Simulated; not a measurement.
BeGa₁₅As₁₆: several calculations on one system

### Relaxation

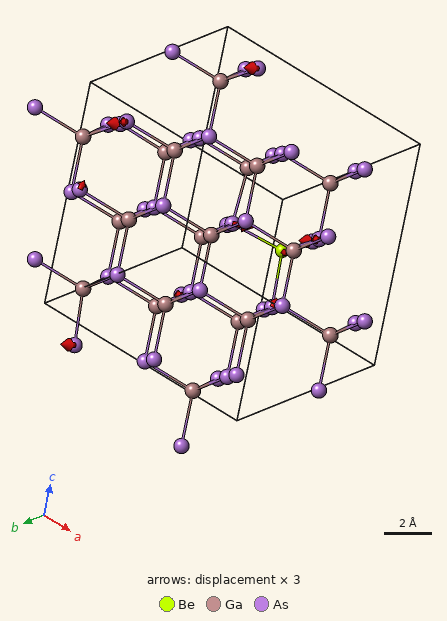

This is a relaxation of a defect cell of composition BeGa15As16. The starting structure is drawn; red arrows show the displacements, 3 times their true length.

Style: ball-and-stick. Shown: the cell of the calculation (origin shifted), from a free direction.

Case: Be on a Ga site (a), charge +0, atoms relaxed at the host's cell.

These are results of DFT LDA, scalar-relativistic, plane waves, PAW, not measurements.

Input
```yaml
crystal:
  lattice:
    - [-5.603381592, 5.603381592, -5.603381592]
    - [5.603381592, -5.603381592, -5.603381592]
    - [-5.603381592, -5.603381592, 5.603381592]
  atoms:
    - { symbol: Be, position: [0.2369454947, 0.7493190492, 0.000638254], spin: 0.2 }
    - { symbol: Ga, position: [0.0, 0.75, 0.25] }
    - { symbol: Ga, position: [0.75, 0.75, 0.5] }
    - { symbol: Ga, position: [0.5, 0.5, 0.0] }
    - { symbol: Ga, position: [0.5, 0.75, 0.75] }
    - { symbol: Ga, position: [0.25, 0.5, 0.25] }
    - { symbol: Ga, position: [0.0, 0.5, 0.5] }
    - { symbol: Ga, position: [0.75, 0.25, 0.0] }
    - { symbol: Ga, position: [0.75, 0.5, 0.75] }
    - { symbol: Ga, position: [0.5, 0.25, 0.25] }
    - { symbol: Ga, position: [0.25, 0.25, 0.5] }
    - { symbol: Ga, position: [0.0, 0.0, 0.0] }
    - { symbol: Ga, position: [0.0, 0.25, 0.75] }
    - { symbol: Ga, position: [0.75, 0.0, 0.25] }
    - { symbol: Ga, position: [0.5, 0.0, 0.5] }
    - { symbol: Ga, position: [0.25, 0.0, 0.75] }
    - { symbol: As, position: [0.517322345, 0.0041845009, 0.2550733264], spin: 0.2 }
    - { symbol: As, position: [0.25, 1.0, 0.5] }
    - { symbol: As, position: [1.0, 1.0, 0.75] }
    - { symbol: As, position: [0.75, 0.75, 0.25] }
    - { symbol: As, position: [0.75, 1.0, 1.0] }
    - { symbol: As, position: [0.5, 0.75, 0.5] }
    - { symbol: As, position: [0.2461696773, 0.7523502935, 0.7511159692], spin: 0.2 }
    - { symbol: As, position: [0.0, 0.5, 0.25] }
    - { symbol: As, position: [0.9820950456, 0.7506711979, 0.9878252278], spin: 0.2 }
    - { symbol: As, position: [0.75, 0.5, 0.5] }
    - { symbol: As, position: [0.5, 0.5, 0.75] }
    - { symbol: As, position: [0.25, 0.25, 0.25] }
    - { symbol: As, position: [0.2542930583, 0.5049641964, 0.0006162382], spin: 0.2 }
    - { symbol: As, position: [1.0, 0.25, 0.5] }
    - { symbol: As, position: [0.75, 0.25, 0.75] }
    - { symbol: As, position: [0.5, 0.25, 0.0] }
  host:
    lattice:
      - [0.0, 2.801690796, 2.801690796]
      - [2.801690796, 0.0, 2.801690796]
      - [2.801690796, 2.801690796, 0.0]
    atoms:
      - { symbol: Ga, position: [0.0, 0.0, 0.0] }
      - { symbol: As, position: [0.75, 0.75, 0.75] }
basis:
  ecutwfc: 420
  xc_grid: 2
kpoints:
  mp_grid: { grid: [3, 3, 3], shift: [0.0, 0.0, 0.0] }
hamiltonian:
  xc: lda
scf:
  occupations: { method: gaussian, width: 0.02 }
output:
  forces: true
  stress: false
  eigenvalues: true
  populations: true
  charged_corrections:
    defect_position: [0.25, 0.75, 0.0]
    epsilon: [[15.8256, 0.0, 0.0], [0.0, 15.8256, 0.0], [0.0, 0.0, 15.8256]]
  write_density: true
  write_potential: true
  elf: true
  volumetric_format: npy
magnetization:
  spin_polarized: true
relax:
  adjacent_minimum: "off"
  f_tol: 0.025
  max_steps: 45
```

Run as
```bash
dft run input.yaml --threads 4 --pin off --max-ram 8192MiB --backend cpu --events-out ev --progress --plain --runs-dir out
```

> Describe the change and its energy.

The largest move is that of As25, 0.32 Å along [3 0 1]. By element the largest moves are As 0.32 Å, Be 0.12 Å, Ga 0.06 Å. The cell stays as it was. Some distances before and after: Be1–As17 2.566 → 2.261 Å, Be1–As23 2.462 → 2.261 Å, Be1–As25 2.439 → 2.261 Å, Be1–As29 2.433 → 2.261 Å. Among the angles between lasting bonds that change: Ga9–As25–Ga12 116.4° → 105.8°, Be1–As25–Ga2 102.7° → 113.0°, Be1–As17–Ga10 104.3° → 113.0°. After 3 accepted moves (4 points after the start) the energy has fallen by 0.925 eV per cell of the calculation. The largest force component goes from 2.2 to 0.0054 eV/Å. 1 step only repeated the SCF at the same geometry. The program noted that the starting moments weren't kept.

### Relaxation

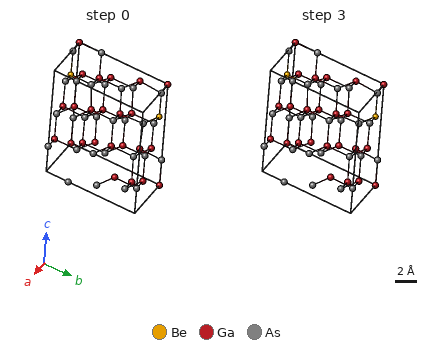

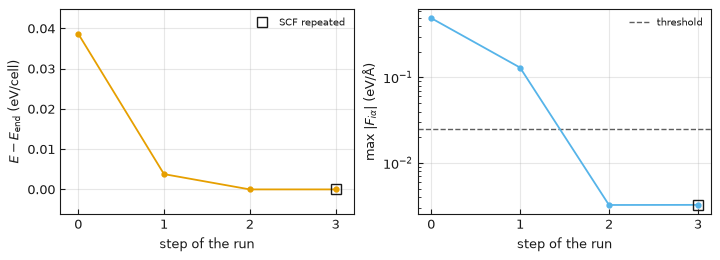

First and last geometry of a relaxation of a defect cell of composition BeGa15As16 (cell charge −1), with the history of the run. The picture is a ball-and-stick view of the cell of the calculation, seen slightly off an axis.

Case: Be on a Ga site (a), charge -1, atoms relaxed at the host's cell.

The calculation used DFT PBEsol, scalar-relativistic, plane waves, PAW. Set-up: plane-wave cutoff 420 eV; k-point mesh 3 × 3 × 3; occupations gaussian; smearing width 0.02 eV; no spin polarisation; atoms relaxed in a fixed cell; force threshold 0.025 eV/Å; at most 45 steps.

Q: Did the run converge, and what did it change?

A: It converged. An As atom moves most: 0.052 Å along [1 3 3]. By element the largest moves are As 0.052 Å, Be 0.036 Å, Ga 0.003 Å. The cell doesn't change. Among the contacts that change: As–Be 2.203 → 2.282 Å, As–Ga 2.497 → 2.454 Å, As–Ga 2.427 → 2.454 Å, As–Be 2.306 → 2.283 Å. Over 2 accepted moves (3 points after the start) the energy falls by 38.7 meV per cell of the calculation. Largest force component: 0.49 eV/Å at the start, 0.0033 eV/Å at the end. 1 step only repeated the SCF at the same geometry. Cost: 6.6 min on 4 threads of Intel(R) Xeon(R) Processor @ 2.70GHz, on a shared host, peak memory 4.7 GiB.

Limits of the set-up: the cell is charged, on a uniform background, and energies carry no finite-size correction.

### Defect

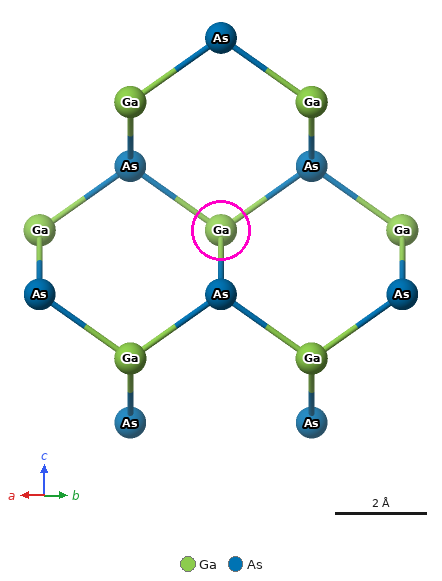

Perfect GaAs. Style: ball-and-stick. Shown: the atoms within 5.4 Å of one point, in a slice 4.2 Å thick across the line of sight, along [110].

Computed with an electronic-structure code, DFT PBEsol, scalar-relativistic, plane waves, PAW. Set-up: plane-wave cutoff 420 eV; k-point mesh 3 × 3 × 3; occupations gaussian; smearing width 0.02 eV; collinear spin. The cell is small and the k-mesh coarse, so the numbers are rough. The axes drawn are those of the host's conventional cell.

A gallium atom is replaced by beryllium at the ringed place, in charge state 0. The supercell has 32 sites, and the atoms are relaxed at the host's cell.

How do the neighbours respond?

Answer. In the host the Ga atom has 4 As at 2.45 Å; the Be atom ends with 4 As at 2.28 Å. Of the host's atoms, an arsenic atom moves furthest from its site, by 0.17 Å.

The relaxed defect, seen from the same direction:

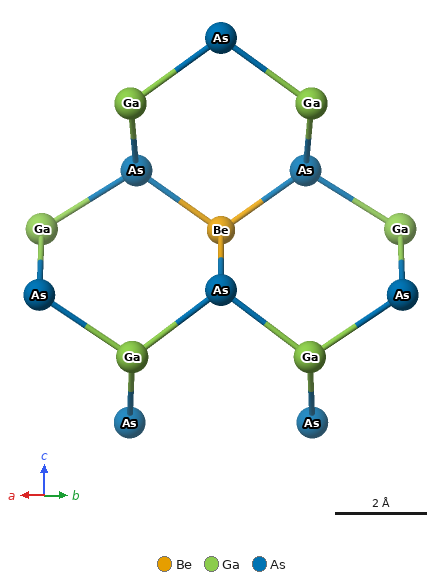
